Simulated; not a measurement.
BiS2

```
CELL_PARAMETERS angstrom
15.93638 0.00000 -0.09341
0.00000 4.08502 0.00000
-7.11623 0.00000 9.50244
ATOMIC_POSITIONS crystal
Bi 0.19993 0.50000 0.09660
Bi 0.69993 0.00000 0.09660
Bi 0.11021 0.50000 0.39881
Bi 0.61021 0.00000 0.39881
Bi 0.38979 0.00000 0.60119
Bi 0.88979 0.50000 0.60119
Bi 0.30007 0.00000 0.90340
Bi 0.80007 0.50000 0.90340
S 0.15741 0.50000 0.84584
S 0.65741 0.00000 0.84584
S 0.20861 0.00000 0.34878
S 0.70861 0.50000 0.34878
S 0.07895 0.00000 0.54077
S 0.57895 0.50000 0.54077
S 0.29139 0.50000 0.65122
S 0.79139 0.00000 0.65122
S 0.46383 0.50000 0.04973
S 0.96383 0.00000 0.04973
S 0.42105 0.50000 0.45923
S 0.92105 0.00000 0.45923
S 0.34259 0.00000 0.15416
S 0.84259 0.50000 0.15416
S 0.03617 0.00000 0.95027
S 0.53617 0.50000 0.95027
```

Space group C2/m; a structure taken from a database or generated by program, which may or may not match a known phase.

Theory: DFT PBE, scalar-relativistic, plane waves, PAW.

**Predict the valence pseudo-density and electron localisation function between the atoms.**

S–S (2.08 Å): ρ is about 0.95 e/Å³ halfway; the ELF peaks at about 0.80 between the atoms, as expected for localised, covalent bonding.
Bi–S (2.62 Å): ρ is about 0.46 e/Å³ halfway; the ELF peaks at about 0.85 in the valence shell of S, 0.9 Å from its nucleus, and is about 0.50 at the midpoint.

**Metal or insulator at this level of theory?**

It is gapped, with a Kohn–Sham gap of 1.2 eV at the computed k-points, an upper bound to the gap of this method.

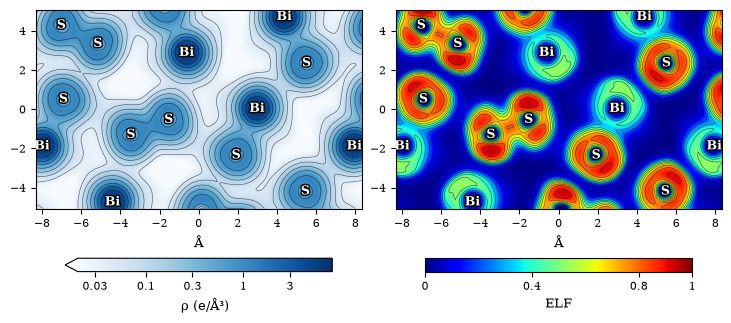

Computed valence pseudo-density and electron localisation function on the (010) plane of the conventional cell, in this order. 

In a PAW calculation such maps are meaningful between the atoms, not at the nuclei.

Run time: the PBE cell relaxation behind this (12 atoms in its input) took 4.1 min on 4 threads of Intel Xeon Platinum 8259CL (Skylake/Cascade Lake), with a peak memory of 1.6 GiB. The command was `dft run input.yaml --threads 4 --pin off --max-ram 8192MiB --backend cpu --events-out ev --progress --plain --runs-dir out`. The host was shared with other jobs. The program was a development build.
